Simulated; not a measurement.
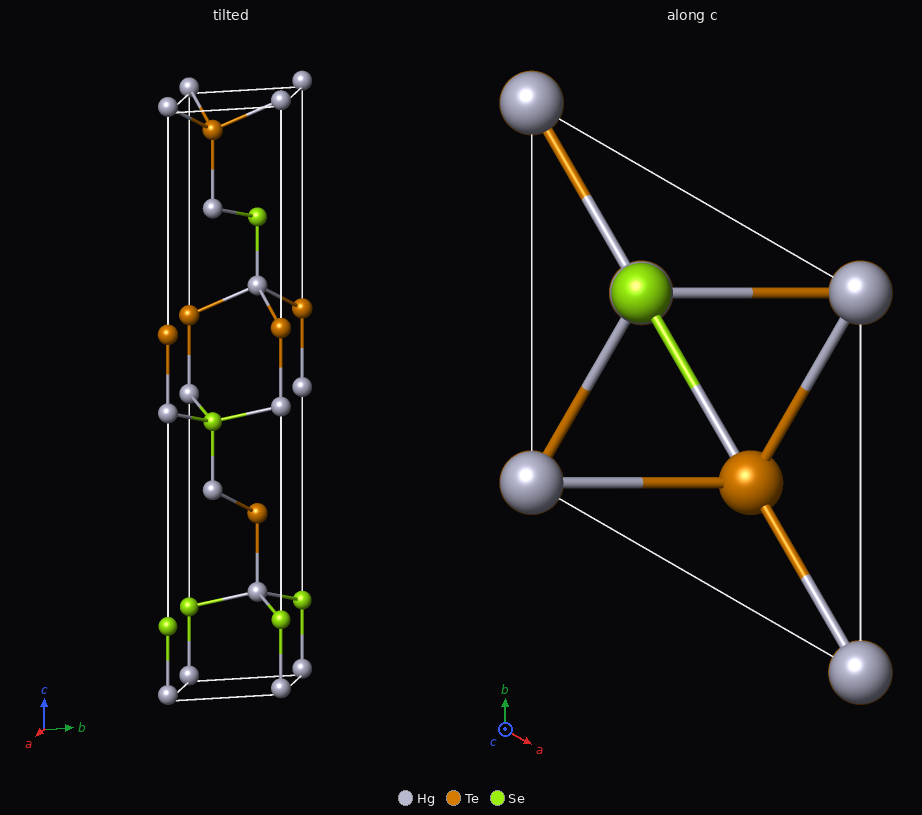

This ball-and-stick model is shown slightly off an axis and along the c axis. The frame is the conventional unit cell; atoms at its boundary are shown with their periodic copies.

Edges and angles: a = 4.46 Å, b = 4.46 Å, c = 22.14 Å, α = 90.00°, β = 90.00°, γ = 120.00°.

Bonding distances used: Hg–Se up to 3.28 Å, Hg–Te up to 3.51 Å (cut-off distances).

Question: What ratio of elements does the structure have?

Answer: Hg2TeSe. The cell holds 6 Hg, 3 Te, 3 Se, counting shared atoms by their share.

Question: How many neighbours does Se have, and of what kind?

Answer: Four Hg in a distorted tetrahedral arrangement at about 2.6 to 2.7 Å.

Question: To which atoms is each Te bonded?

Answer: Each Te has four Hg in a distorted tetrahedral arrangement at about 2.8 to 3.0 Å.

Question: Is the bonded network molecular, chain-like, layered or three-dimensional?

Answer: The bonds build a three-dimensional framework.

The initial geometry was a structure listed in the Materials Project. The cell was then strained or its atoms displaced on purpose. The program was used for an electronic-structure calculation on it.

At this level of theory the cell isn't at rest (force components up to 0.7 eV/Å), so its distances can differ from those at equilibrium, the more so the softer the solid.

The PBE single point behind this (4 atoms in its input) took 1.9 min of wall time on one thread (processor not recorded). The program was a development build.
